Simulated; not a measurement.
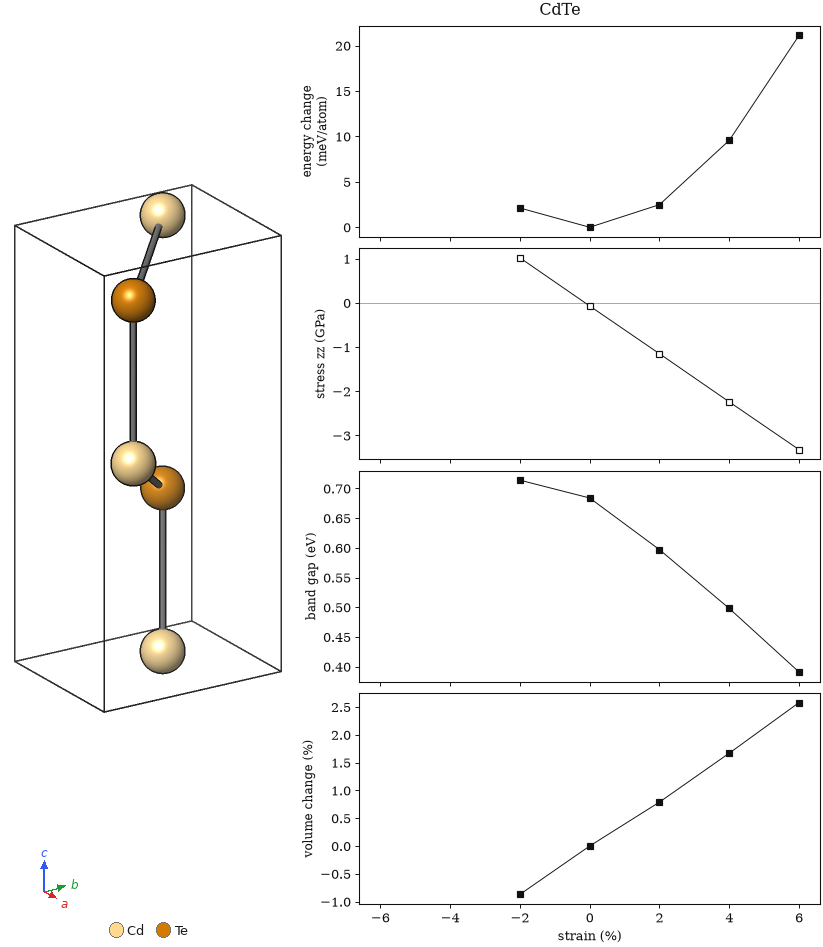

The figure shows the energy change, stress zz, band gap and volume change against strain for CdTe, space group P6_3mc (No. 186). The cell is drawn beside the plot.

Cell as given: a = 4.584 Å, b = 4.584 Å, c = 7.519 Å, α = 90.00°, β = 90.00°, γ = 120.00°; 4 atoms.

How it was computed, with an electronic-structure code: energy, stress and cell of a relaxed crystal along a series of strains, atoms and what the cell freedom names relaxed within the symmetry; stress is positive in compression; plane waves with PAW datasets, Γ-centred k mesh; energies extrapolated to zero smearing. Level: PBEsol, no spin polarisation.

```json
{"setting": "wave cutoff", "value": "420 eV"}
{"setting": "k mesh", "value": "6×6×4"}
{"setting": "occupations", "value": "Gaussian"}
{"setting": "smearing width", "value": "0.02 eV"}
{"setting": "strain kind", "value": "uniaxial along c"}
{"setting": "cell freedom", "value": "lengths a and b free, angles held"}
```

The points at strain −6 % and −4 % are left out of the plot. What values does the calculation give there?

```tsv
strain (%)	energy change (meV/atom)	stress zz (GPa)	band gap (eV)	volume change (%)
-6	19.97	3.01	0.648	-2.49
-4	8.82	2.05	0.676	-1.68
```

Limits of the calculation: a crossing between the sampled k points may be missed; coarse k mesh.

Wall time of the runs with 4 atoms in the input: PBEsol single point, 12 s on one thread of Arm Neoverse V1; PBEsol cell relaxation (6 runs), 21 to 28 s each on one thread of AMD EPYC 9R45 (Zen 5). Each time covers all that its run computed. The hosts were shared with other jobs. The program was a development build.
